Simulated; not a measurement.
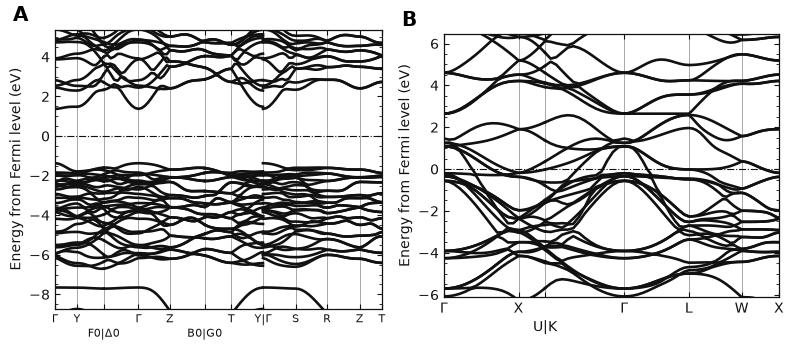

Two computed band structures (energies from the Fermi level, put mid-gap where there is a gap).

### Match each plot to its system.
1. SiBi2O5, space group Cmc2_1, 16 atoms in the cell; PBE, the program
2. CaIr2, space group Fd-3m, 6 atoms in the cell; r2SCAN, the program

A is 1 (SiBi2O5: gap 2.7 eV, path Γ–Y–F0|Δ0–Γ–Z–B0|G0–T–Y|Γ–S–R–Z–T); B is 2 (CaIr2: metal, path Γ–X–U|K–Γ–L–W–X).

Timing: of two timed runs behind this, the shorter needed 52 s of wall time and the longer 3.8 min, on 2 to 4 threads of Arm Neoverse V1. Shared hosts; development build.
